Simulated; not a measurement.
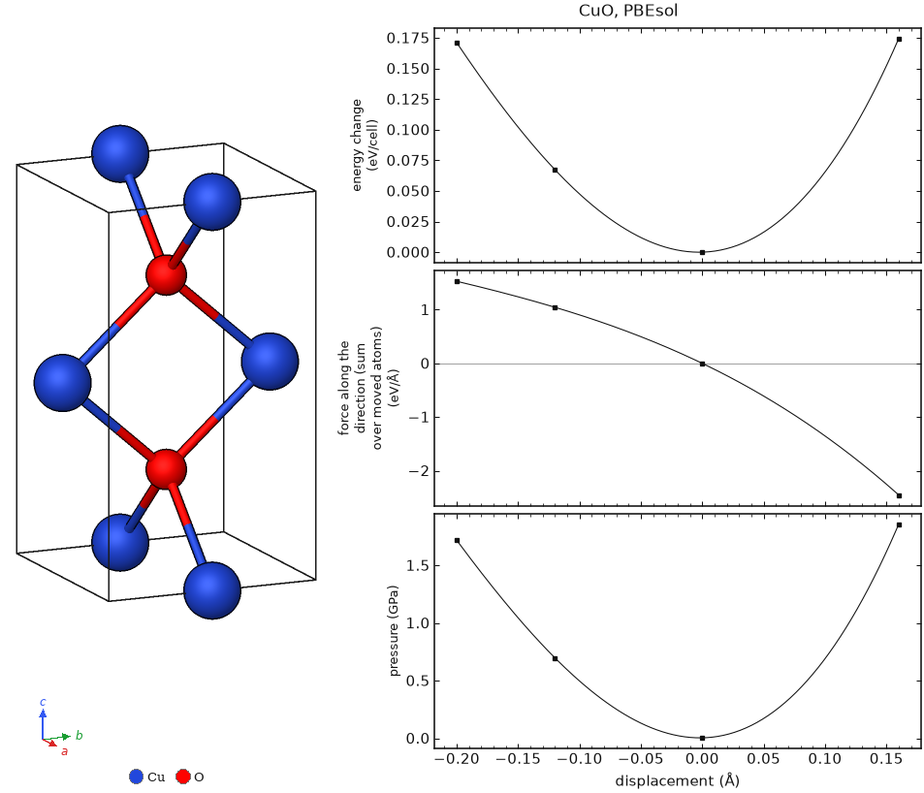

**Figure.** Energy change, force along the direction (sum over moved atoms) and pressure against displacement for CuO, space group Cccm (No. 66). The cell is drawn beside the plot.

The energy rises on both sides of the starting structure, which is therefore the lowest of these points. The energy change is 0.1712 eV/cell at displacement −0.20 Å and 0.1745 eV/cell at 0.16 Å; the lowest computed point is at displacement 0.00 Å (0.0000 eV/cell), and no other minimum shows. The force along the direction (sum over moved atoms) falls from 1.53 eV/Å at displacement −0.20 Å to −2.45 eV/Å at 0.16 Å, and changes sign near 0.00 Å. The pressure goes from 1.719 GPa at displacement −0.20 Å to 1.858 GPa at 0.16 Å, not monotonically, with a low of 0.004 GPa at 0.00 Å.

Computed with an electronic-structure code: one atom of a crystal moved along a line, all else fixed, by plane-wave density functional theory with PAW datasets, free energies less that of the undisturbed cell, pressure positive in compression; scalar-relativistic. Level: PBEsol, no spin polarisation.

- wave cutoff: 420 eV
- k mesh: 16×16×10
- occupations: Gaussian
- smearing width: 0.15 eV
- k shift: (0, 0, 0) (mesh steps)
- start: relaxed
- moved atom: 3
- direction: (−0.5299, 0.5319, −0.6605) (Cartesian unit vector)

Structure:
```yaml
crystal:
  lattice:
    - [2.04253, -2.05036, 0.00000]
    - [2.04253, 2.05036, 0.00000]
    - [0.00000, 0.00000, 5.09226]
  atoms:
    - { symbol: Cu, position: [0.00000, 0.50000, 0.00000] }
    - { symbol: Cu, position: [0.50000, 0.00000, 0.50000] }
    - { symbol: O, position: [0.50000, 0.50000, 0.25000] }
    - { symbol: O, position: [0.50000, 0.50000, 0.75000] }
```

Limits of the calculation: no spin polarisation, a magnetic state may lie lower.

Timing: 4 of the runs behind this (PBEsol single point; inputs of 4 atoms) took 29 s to 2.2 min of wall time each, on one thread of Arm Neoverse V2. Launch command: `dft run input.yaml --threads 1 --pin off --max-ram 2560MiB --backend cpu --events-out ev --progress --plain --runs-dir out`. The hosts were shared with other jobs. The program was a development build.
